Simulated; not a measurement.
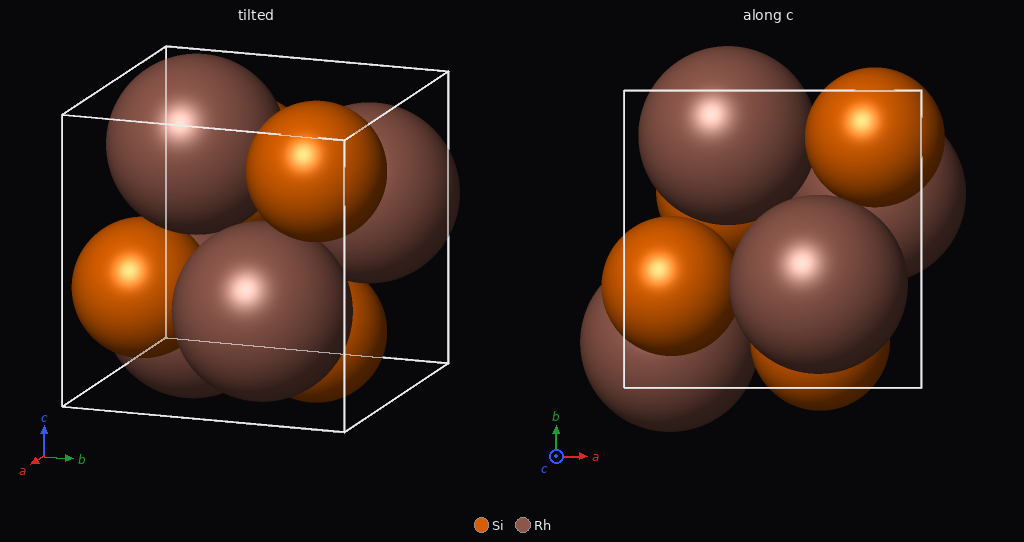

A space-filling rendering, viewed slightly off an axis and along the c axis. The box is the conventional unit cell; atoms on or close to its faces, edges and corners are drawn wherever they repeat.

SiRh, space group P2_13 (No. 198), a = 4.718 Å, b = 4.718 Å, c = 4.718 Å, α = 90.00°, β = 90.00°, γ = 90.00°. Starting structure: a structure listed in the Materials Project. Earlier steps of the study may have refined or changed the cell and positions. It went into a calculation with the program.

This one geometry was computed with an electronic-structure code (DFT, plane waves, PAW) at four levels of theory: PBE with spin-orbit coupling, r2SCAN, PBE and LDA.

Which level gives the highest pressure at this volume, and what does that say about its equilibrium volume?

Answer. Highest: PBE with spin-orbit coupling (0.0 GPa) and PBE (0.0 GPa), which points to the largest equilibrium volume. Lowest, with the smallest volume: LDA (-11.0 GPa). Levels within 0.5 GPa of each other can't be told apart.

How does the band gap change with the level of theory?

Answer. All levels give a metal.

Collect the results in a table.

Answer.
| level | cutoff (eV) | k-mesh of the run's cell | gap (eV) | pressure (GPa) |
| --- | --- | --- | --- | --- |
| PBE with spin-orbit coupling | 420 | 8×8×8 | metal | 0.0 |
| r2SCAN | 500 | 8×8×8 | metal | -5.3 |
| PBE | 420 | 8×8×8 | metal | 0.0 |
| LDA | 420 | 8×8×8 | metal | -11.0 |

Gaps are taken on the k-mesh, the band path or extra points of each run.

Wall time of the runs with 8 atoms in the input: LDA single point, 91 s; PBE single point, 95 s; r2SCAN single point, 2.4 min; PBE single point with spin-orbit coupling, 2.8 min. They ran on 2 threads of Arm Neoverse V2. Launch command: `dft run input.yaml --threads 2 --pin off --max-ram 5120MiB --backend cpu --events-out ev --progress --plain --runs-dir out`. Each time covers all that its run computed. The hosts were shared, so the times are rough. The program was a development build.
